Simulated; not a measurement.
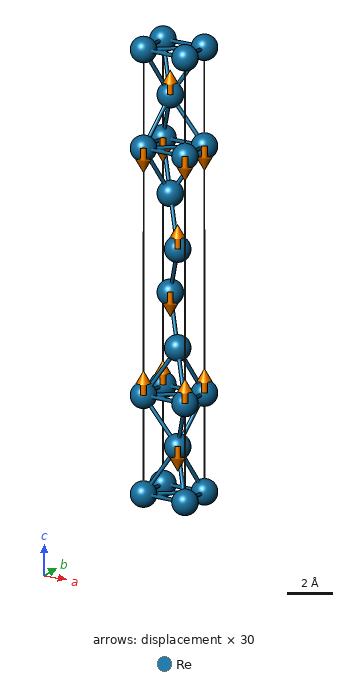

A symmetric starting cell of Re. The orange arrows show how the atoms are displaced (without the part that the change of the cell carries along), magnified 30 times. Besides, the cell is strained by +3.2 % along c and +1.7 % across it (volume +6.7 %). Style: ball-and-stick. Shown: the conventional cell (3 times the calculation's cell), slightly off an axis. Lengths and directions refer to the drawn axes.

Theory: DFT PBEsol, scalar-relativistic, plane waves, PAW. Set-up: plane-wave cutoff 420 eV; k-point mesh 18 × 18 × 18; occupations gaussian; smearing width 0.1 eV; no spin polarisation.

**Describe the displacements and the computed response.**

Atoms are displaced by 0.04 Å relative to the cell. No relaxation follows. The starting cell wasn't computed here and needn't be at equilibrium, so the pressure needn't be due to the change alone. The pressure is −26.2 GPa (not all of it need come from the change, since the unchanged cell can be under pressure at this level too). The principal stresses (compression positive) are −30.3 GPa along c and −24.1 GPa across it. The largest forces, 0.42 eV/Å, act on 2 Re atoms of the calculation's cell. The forces point straight back along the displacements (cosine −1.00). Near-neighbour distances before and after: Re–Re 2.746 → 2.789 to 2.880 Å, Re–Re 2.768 → 2.814 Å. The space group stays R-3m (No. 166).

The PBEsol single point behind this (3 atoms in its input) took 26 s (wall time) on one thread (processor not recorded). The command was `dft run input.yaml --threads 1 --pin off --max-ram 1331MiB --backend cpu --events-out ev --progress --plain --runs-dir out`. The program was a development build.
